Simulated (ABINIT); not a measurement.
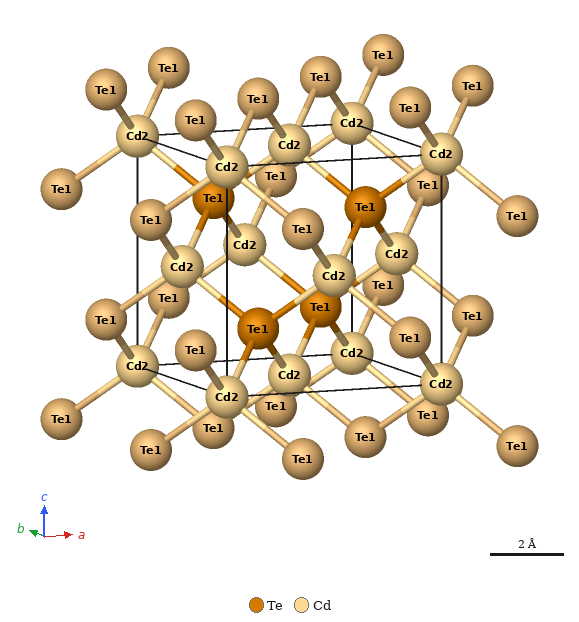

The structure as given in the input (ball-and-stick view of the cell 4 times as large as that of the calculation, set on its symmetry axes, seen slightly off an axis; neighbours outside the cell are drawn fainter; atoms are numbered from 1 in the order of the input).

## Positron calculation, with input and output: CdTe (part 1 of 2)

CdTe (F-43m, 2 atoms in the cell), computed with Kohn-Sham DFT of a periodic cell, PBEsol, JTH PAW PBE v2.0, no spin polarisation (ABINIT 10.8.3).

The structure derives from an entry of the Crystallography Open Database. The run did not end well.

What the program printed:
```
.Version 10.8.3 of ABINIT
 DATASET    1 : space group F-4 3 m (#216); Bravais cF (face-center cubic)
================================================================================
 Values of the parameters that define the memory need for DATASET  1.
     intxc =       0    ionmov =       0      iscf =      17    lmnmax =      18
     lnmax =       6     mgfft =      30  mpssoang =       3    mqgrid =    3001
     natom =       2  nloc_mem =       2    nspden =       1   nspinor =       1
    nsppol =       1      nsym =      24    n1xccc =       1    ntypat =       2
    occopt =       3   xclevel =       2
       mpw =         899          nfft =       27000          nkpt =          10
 PAW method is used; the additional fine FFT grid is defined by:
   mgfftf=        40    nfftf =     64000
================================================================================
================================================================================

 DATASET    2 : space group F-4 3 m (#216); Bravais cF (face-center cubic)
================================================================================
 Values of the parameters that define the memory need for DATASET  2.
     intxc =       0    ionmov =       0      iscf =      17    lmnmax =      18
     lnmax =       6     mgfft =      30  mpssoang =       3    mqgrid =    3001
     natom =       2  nloc_mem =       2    nspden =       1   nspinor =       1
    nsppol =       1      nsym =      24    n1xccc =       1    ntypat =       2
    occopt =       2   xclevel =       2
       mpw =         447          nfft =       27000          nkpt =           1
 PAW method is used; the additional fine FFT grid is defined by:
   mgfftf=        40    nfftf =     64000
================================================================================
================================================================================

--------------------------------------------------------------------------------
------------- Echo of variables that govern the present computation ------------
--------------------------------------------------------------------------------
 -outvars: echo values of preprocessed input variables --------
            acell      8.5652865941E+00  8.5652865941E+00  8.5652865941E+00 Bohr
              amu      1.27600000E+02  1.12411000E+02
             ecut      1.20000000E+01 Hartree
           getden1          0
           getden2          1
              ixc     -116133
      ixcpositron1          1
      ixcpositron2         11
           jdtset        1    2
           kptopt1          1
           kptopt2          0
         kptrlatt        5    0    0      0    5    0      0    0    5
          kptrlen1     4.28264330E+01
          kptrlen2     3.00000000E+01
            natom           2
            nband1         13
            nband2          1
           ndtset           2
            ngfft          30      30      30
          ngfftdg          40      40      40
             nkpt1         10
             nkpt2          1
            nstep          80
             nsym          24
           ntypat           2
           occopt1          3
           occopt2          2
        optforces1          2
        optforces2          0
        optstress1          1
        optstress2          0
        pawecutdg      2.40000000E+01 Hartree
         positron1          0
         positron2          1
           prtden1          1
           prtden2          0
        prtebands           0
           prteig           0
            prtwf           0
            rprim      0.0000000000E+00  7.0710678120E-01  7.0710678120E-01
                       7.0710678120E-01  0.0000000000E+00  7.0710678120E-01
                       7.0710678120E-01  7.0710678120E-01  0.0000000000E+00
           shiftk1     0.00000000E+00  0.00000000E+00  0.00000000E+00
           shiftk2     5.00000000E-01  5.00000000E-01  5.00000000E-01
          spgroup         216
           toldfe1     0.00000000E+00 Hartree
           toldfe2     1.00000000E-09 Hartree
           tolvrs1     1.00000000E-10
           tolvrs2     0.00000000E+00
           tsmear1     1.83747000E-03 Hartree
           tsmear2     1.00000000E-02 Hartree
            typat      1  2
           useylm           1
           xangst      4.8075000001E+00  4.8075000001E+00  4.8075000001E+00
                       0.0000000000E+00  0.0000000000E+00  0.0000000000E+00
            xcart      9.0848583505E+00  9.0848583505E+00  9.0848583505E+00
                       0.0000000000E+00  0.0000000000E+00  0.0000000000E+00
             xred      7.5000000000E-01  7.5000000000E-01  7.5000000000E-01
                       0.0000000000E+00  0.0000000000E+00  0.0000000000E+00
            znucl       52.00000   48.00000

================================================================================

 chkinp: Checking input parameters for consistency, jdtset=   1.

 chkinp: Checking input parameters for consistency, jdtset=   2.

================================================================================
== DATASET  1 ==================================================================

--- !DatasetInfo
iteration_state: {dtset: 1, }
dimensions: {natom: 2, nkpt: 10, mband: 13, nsppol: 1, nspinor: 1, nspden: 1, mpw: 899, }
cutoff_energies: {ecut:  12.0, pawecutdg:  24.0, }
electrons: {nelect:   1.80000000E+01, charge:   0.00000000E+00, occopt:   3.00000000E+00, tsmear:   1.83747000E-03, }
meta: {optdriver: 0, ionmov: 0, optcell: 0, iscf: 17, paral_kgb: 0, }
...

 Real(R)+Recip(G) space primitive vectors, cartesian coordinates (Bohr,Bohr^-1):
 R(1)=  0.0000000  6.0565722  6.0565722  G(1)= -0.0825549  0.0825549  0.0825549
 R(2)=  6.0565722  0.0000000  6.0565722  G(2)=  0.0825549 -0.0825549  0.0825549
 R(3)=  6.0565722  6.0565722  0.0000000  G(3)=  0.0825549  0.0825549 -0.0825549
 Unit cell volume ucvol=  4.4433518E+02 bohr^3
 Angles (23,13,12)=  6.00000000E+01  6.00000000E+01  6.00000000E+01 degrees

 Coarse grid specifications (used for wave-functions):

 getcut: wavevector=  0.0000  0.0000  0.0000  ngfft=  30  30  30
         ecut(hartree)=     12.000   => boxcut(ratio)=   2.24857

 getcut : COMMENT -
  Note that boxcut > 2.2 ; recall that boxcut=Gcut(box)/Gcut(sphere) = 2
  is sufficient for exact treatment of convolution.
  Such a large boxcut is a waste : you could raise ecut
  e.g. ecut=   15.168146 Hartrees makes boxcut=2

 Fine grid specifications (used for densities):

 getcut: wavevector=  0.0000  0.0000  0.0000  ngfft=  40  40  40
         ecut(hartree)=     24.000   => boxcut(ratio)=   2.11762

--- Pseudopotential description ------------------------------------------------
- pspini: atom type   1  psp file is ./Te.GGA_PBE-JTH.xml
 Pseudopotential format is: paw10
 basis_size (lnmax)=  4 (lmn_size=  8), orbitals=   0   0   1   1
 Spheres core radius: rc_sph= 2.31107438
 Shapefunction is SIN type: shapef(r)=[sin(pi*r/rshp)/(pi*r/rshp)]**2
 Radius for shape functions =  2.10488624
 Compensation charge density is not taken into account in XC energy/potential

- pspini: atom type   2  psp file is ./Cd.GGA_PBE-JTH.xml
 Pseudopotential format is: paw10
 basis_size (lnmax)=  6 (lmn_size= 18), orbitals=   0   0   1   1   2   2
 Spheres core radius: rc_sph= 2.50233826
 Shapefunction is BESSEL type: shapef(r,l)=aa(1,l)*jl(q(1,l)*r)+aa(2,l)*jl(q(2,l)*r)
 Radius for shape functions =  2.31074885
 Compensation charge density is not taken into account in XC energy/potential

   2.44797133E+03                                ecore*ucvol(ha*bohr**3)
--------------------------------------------------------------------------------

================================================================================

--- !BeginCycle
iteration_state: {dtset: 1, }
solver: {iscf: 17, nstep: 80, nline: 4, wfoptalg: 10, }
tolerances: {tolvrs: 1.00E-10, }
...

     iter   Etot(hartree)      deltaE(h)  residm     nres2
 ETOT  1  -55.858846155428    -5.586E+01 1.202E-01 1.033E+00
 ETOT  2  -55.918567547856    -5.972E-02 6.209E-02 7.640E-01
 ETOT  3  -55.986352614463    -6.779E-02 8.278E-02 1.829E+03
 ETOT  4  -55.916991508516     6.936E-02 3.634E-02 2.541E-02
 ETOT  5  -55.917401716917    -4.102E-04 1.718E-02 2.630E-03
 ETOT  6  -55.917413306628    -1.159E-05 3.689E-03 9.271E-04
 ETOT  7  -55.917423827026    -1.052E-05 7.366E-03 1.228E-03
 ETOT  8  -55.917424646723    -8.197E-07 2.978E-03 1.203E-03
 ETOT  9  -55.917424227213     4.195E-07 7.632E-04 1.212E-03
 ETOT 10  -55.917423461371     7.658E-07 5.399E-04 1.175E-03
[... 60 further cycles ...]
 ETOT 71  -55.917423858173    -4.003E-08 1.675E-07 1.168E-03
 ETOT 72  -55.917423728631     1.295E-07 7.247E-08 1.166E-03
 ETOT 73  -55.917423718347     1.028E-08 1.132E-07 1.166E-03
 ETOT 74  -55.917423725979    -7.632E-09 4.966E-08 1.166E-03
 ETOT 75  -55.941936565845    -2.451E-02 3.613E-03 1.923E+03
 ETOT 76  -55.917421441891     2.452E-02 7.288E-04 1.192E-03
 ETOT 77  -55.917423936690    -2.495E-06 5.785E-06 1.174E-03
 ETOT 78  -55.917424412938    -4.762E-07 6.478E-07 1.176E-03
 ETOT 79  -55.917424491414    -7.848E-08 1.134E-07 1.177E-03
 ETOT 80  -55.917425010015    -5.186E-07 5.508E-08 1.183E-03

 Cartesian components of stress tensor (hartree/bohr^3)
  sigma(1 1)=  3.19208181E-05  sigma(3 2)=  0.00000000E+00
  sigma(2 2)=  3.19208181E-05  sigma(3 1)=  0.00000000E+00
  sigma(3 3)=  3.19208181E-05  sigma(2 1)=  0.00000000E+00

 scprqt:  WARNING -
  nstep=   80 was not enough SCF cycles to converge;
  density residual=  1.183E-03 exceeds tolvrs=  1.000E-10

--- !ResultsGS
iteration_state: {dtset: 1, }
comment   : Summary of ground state results
lattice_vectors:
- [  0.0000000,   6.0565722,   6.0565722, ]
- [  6.0565722,   0.0000000,   6.0565722, ]
- [  6.0565722,   6.0565722,   0.0000000, ]
lattice_lengths: [   8.56529,    8.56529,    8.56529, ]
lattice_angles: [ 60.000,  60.000,  60.000, ] # degrees, (23, 13, 12)
lattice_volume:   4.4433518E+02
convergence: {deltae: -5.186E-07, res2:  1.183E-03, residm:  5.508E-08, diffor: null, }
etotal    :  -5.59174250E+01
entropy   :   0.00000000E+00
fermie    :  -8.35371645E-02
cartesian_stress_tensor: # hartree/bohr^3
- [  3.19208181E-05,   0.00000000E+00,   0.00000000E+00, ]
- [  0.00000000E+00,   3.19208181E-05,   0.00000000E+00, ]
- [  0.00000000E+00,   0.00000000E+00,   3.19208181E-05, ]
pressure_GPa:  -9.3914E-01
xred      :
- [  7.5000E-01,   7.5000E-01,   7.5000E-01, Te]
- [  0.0000E+00,   0.0000E+00,   0.0000E+00, Cd]
cartesian_forces: # hartree/bohr
- [  2.84532715E-27,   2.84532715E-27,  -8.53598146E-27, ]
- [ -2.84532715E-27,  -2.84532715E-27,   8.53598146E-27, ]
force_length_stats: {min:   9.43688257E-27, max:   9.43688257E-27, mean:   9.43688257E-27, }
...

 Integrated electronic density in atomic spheres:
 ------------------------------------------------
 Atom  Sphere_radius  Integrated_density
    1        2.31107          3.16700223
    2        2.50234         10.48163392

================================================================================

 ----iterations are completed or convergence reached----

 Mean square residual over all n,k,spin=   40.263E-10; max=  55.076E-09
 reduced coordinates (array xred) for    2 atoms
       0.750000000000      0.750000000000      0.750000000000
       0.000000000000      0.000000000000      0.000000000000
 rms dE/dt=  4.8742E-26; max dE/dt=  6.8932E-26; dE/dt below (all hartree)
    1       0.000000000000      0.000000000000      0.000000000000
    2      -0.000000000000     -0.000000000000      0.000000000000

 cartesian coordinates (angstrom) at end:
    1      4.80750000008534     4.80750000008534     4.80750000008534
    2      0.00000000000000     0.00000000000000     0.00000000000000

 cartesian forces (hartree/bohr) at end:
    1      0.00000000000000     0.00000000000000    -0.00000000000000
    2     -0.00000000000000    -0.00000000000000     0.00000000000000
 frms,max,avg= 5.4483867E-27 8.5359815E-27   0.000E+00  0.000E+00  0.000E+00 h/b
```

Command: `abinit run.abi > log 2>&1`.
